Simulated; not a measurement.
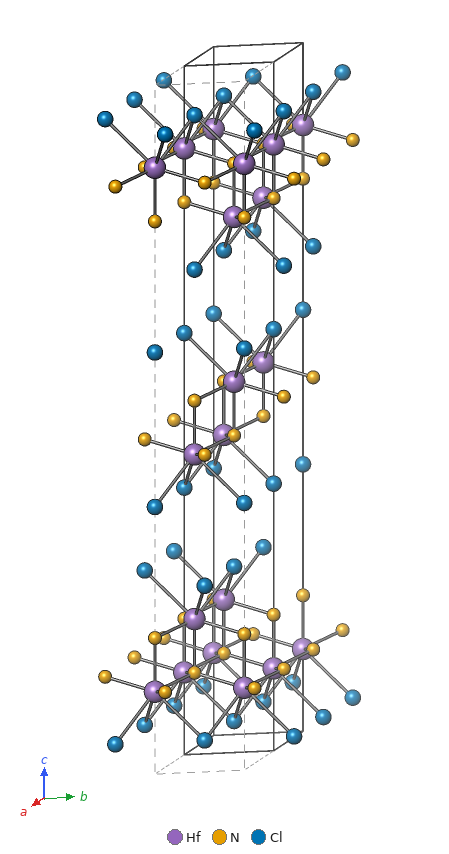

The figure gives a ball-and-stick picture of the atoms, viewed slightly off an axis. Solid lines give the conventional unit cell, repeated here 2×1×1 times. Some atoms of the next cells are drawn as well.

Bonding distances used: Cl–Hf up to 3.45 Å, Hf–N up to 2.65 Å (cut-off distances).

The composition is HfNCl.

How is N coordinated?

Each N has four Hf in a distorted tetrahedral arrangement.

Give the coordination environment of Hf.

Each Hf has four N and three Cl. Not all metal-metal contacts are counted.

What extended units do the bonds make?

The bonds build HfNCl layers parallel to (001).

The structure was taken from a structure listed in the Materials Project. Cell shown after relaxation with the program, DFT, r2SCAN+rVV10, plane waves, PAW.

Run time: the r2SCAN+rVV10 relaxation behind this (6 atoms in its input) took 4.8 min on 2 threads of Arm Neoverse N1, with a peak memory of 0.98 GiB. The host was shared with other jobs. The program was a development build.
